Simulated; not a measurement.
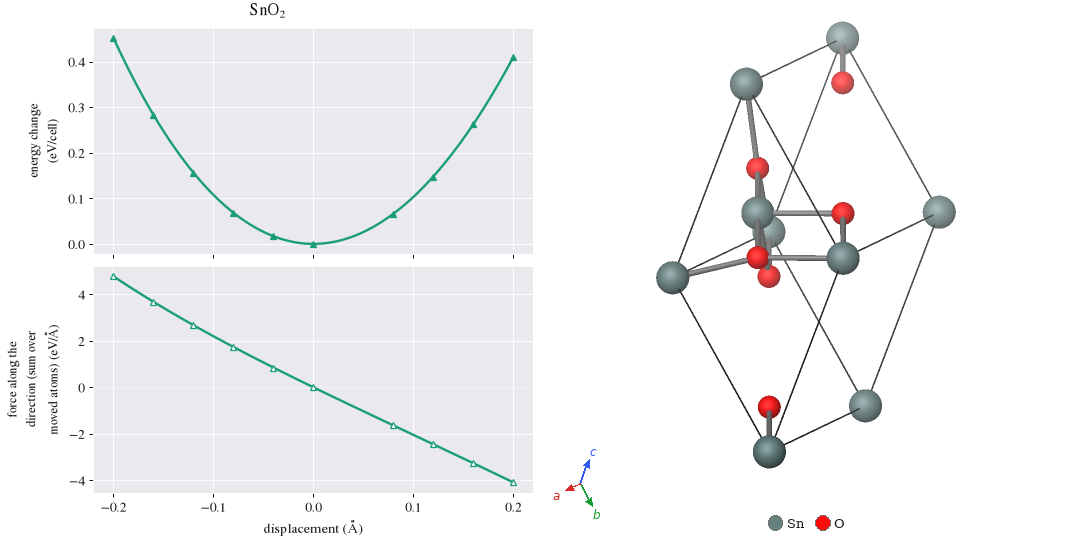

Plotted: energy change and force along the direction (sum over moved atoms) against displacement for SnO₂, space group I4_1/amd (No. 141). The cell is drawn beside the plot.

Structure:
```
CELL_PARAMETERS angstrom
-1.98611 1.98611 5.09017
1.98611 -1.98611 5.09017
1.98611 1.98611 -5.09017
ATOMIC_POSITIONS crystal
Sn 0.75000 0.25000 0.50000
Sn 0.00000 0.00000 0.00000
O 0.79700 0.79700 0.00000
O 0.95300 0.45300 0.50000
O 0.20300 0.20300 0.00000
O 0.54700 0.04700 0.50000
```

Computed with an electronic-structure code: one atom of a crystal moved along a line, all else fixed, by plane-wave density functional theory with PAW datasets, free energies less that of the undisturbed cell; scalar-relativistic. Level: LDA, no spin polarisation.

wave cutoff 420 eV; k mesh 10×10×10; occupations Gaussian; smearing width 0.05 eV; k shift (0, 0, 0) (mesh steps); start relaxed; moved atom 3; direction (−0.781, 0, 0.6245) (Cartesian unit vector).

### Does the undistorted structure sit at the bottom of the curve?

Yes: the energy rises on both sides of the starting structure, which is therefore a minimum along this path.

### What does the force along the direction (sum over moved atoms) do across the range?

It falls from 4.77 eV/Å at displacement −0.20 Å to −4.09 eV/Å at 0.20 Å, and changes sign near 0.00 Å.

The computed values:

| displacement (Å) | energy change (eV/cell) | force along the direction (sum over moved atoms) (eV/Å) |
| --- | --- | --- |
| −0.20 | 0.4518 | 4.77 |
| −0.16 | 0.2831 | 3.68 |
| −0.12 | 0.1564 | 2.67 |
| −0.08 | 0.0684 | 1.74 |
| −0.04 | 0.0169 | 0.85 |
| 0.00 | 0.0000 | 0.00 |
| 0.08 | 0.0660 | −1.64 |
| 0.12 | 0.1478 | −2.45 |
| 0.16 | 0.2621 | −3.27 |
| 0.20 | 0.4092 | −4.09 |

Timing: 10 of the runs behind this (LDA single point; inputs of 6 atoms) took 11 to 93 s of wall time each (median 43 s), on one thread of virtual AMD Turin (Zen 5). Launch command: `dft run input.yaml --threads 1 --pin off --max-ram 2560MiB --backend cpu --events-out ev --progress --plain --runs-dir out`. The hosts were shared, so the times are rough. The program was a development build.
